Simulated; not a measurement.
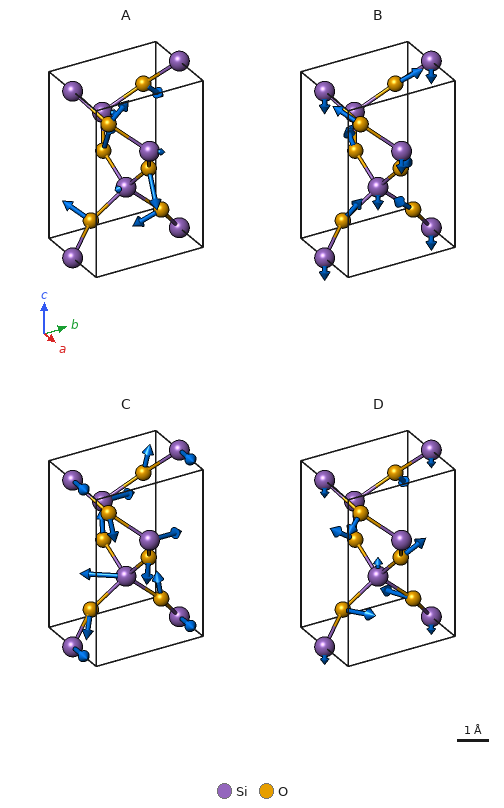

Modes of a crystal of SiO$_{2}$, space group P6₂22 (No. 180), at the zone centre (one member of each degenerate set). Displacements are drawn as blue arrows; their common scale and sign are arbitrary. Style: ball-and-stick. Shown: the cell of the calculation, slightly off an axis.

Method: DFT PBE, scalar-relativistic, plane waves, PAW.

Frequencies are those without the non-analytic (LO–TO) term.

Q: Give the symmetry species and the selection rules of each.

A: A is E₁, infrared- and Raman-active by symmetry (80 cm⁻¹). B is A₂, infrared-active by symmetry (1052 cm⁻¹). C is B₁, silent by symmetry (neither infrared- nor Raman-active) (344 cm⁻¹). D is E₂, Raman-active by symmetry (235 cm⁻¹).

Cost: the PBE phonon run behind this needed 44 s on 2 threads of Intel Xeon at 2.6 GHz (Ice Lake), with a peak memory of 0.57 GiB. The host was shared, so the time is rough. The program was a development build.
